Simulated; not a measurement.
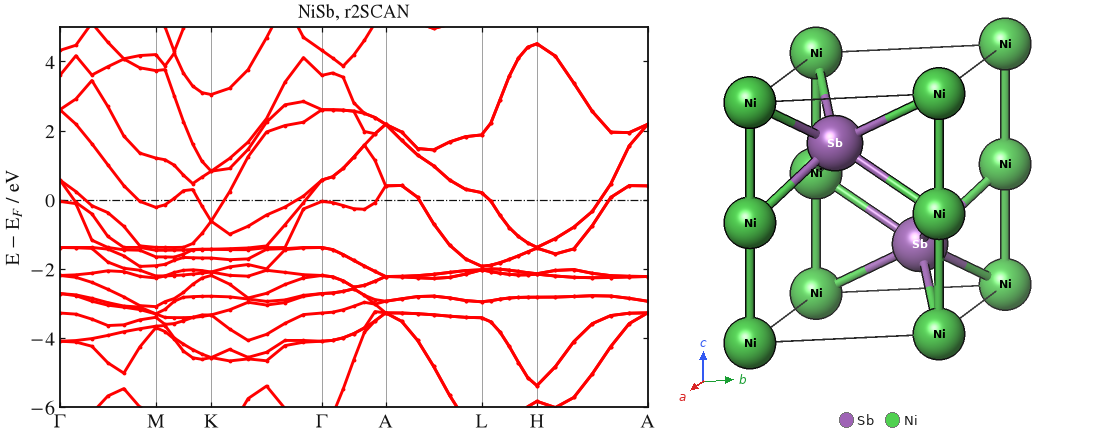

Band structure, beside the structure. Energies are counted from the Fermi level. The path runs straight from each named point to the next. The path has few k points, so lines between them are rough.

System: NiAs-type NiSb, space group P6_3/mmc (No. 194), 4 atoms in the cell.

Space group P6_3/mmc (No. 194). a = 3.928 Å, b = 3.928 Å, c = 5.120 Å, α = 90.00°, β = 90.00°, γ = 120.00°
```json
{"atom": "Sb", "site": "2c", "symmetry": "-6m2", "x": "0.6667", "y": "0.3333", "z": "0.7500"}
{"atom": "Ni", "site": "2a", "symmetry": "-3m.", "x": "0.0000", "y": "0.0000", "z": "0.5000"}
```

Method: r2SCAN, all-electron LAPW, collinear spin, ferromagnetic start that ends with little or no moment, no spin-orbit coupling, 8×8×5 k mesh, Fermi-Dirac smearing of 0.05 eV.

Question: Metal, semiconductor or insulator?

Answer: A metal: bands cross the Fermi level along this path.

Question: Which levels at M lie nearest to the Fermi level?

Answer: At M the nearest levels lie 0.22 eV below and 1.21 eV above the Fermi level.

Spin-orbit coupling is left out, which matters for Sb. Bands are joined in order of energy, so crossings between the computed points show as kinks or gaps.

The r2SCAN band structure behind this (4 atoms in its input) took 46 s on 4 threads of Arm Neoverse V1, with a peak memory of 0.96 GiB. Command: `dft run input.yaml --threads 4 --pin off --max-ram 12288MiB --backend cpu --events-out ev --progress --plain --runs-dir out`. The host was shared, and the program was a development build.
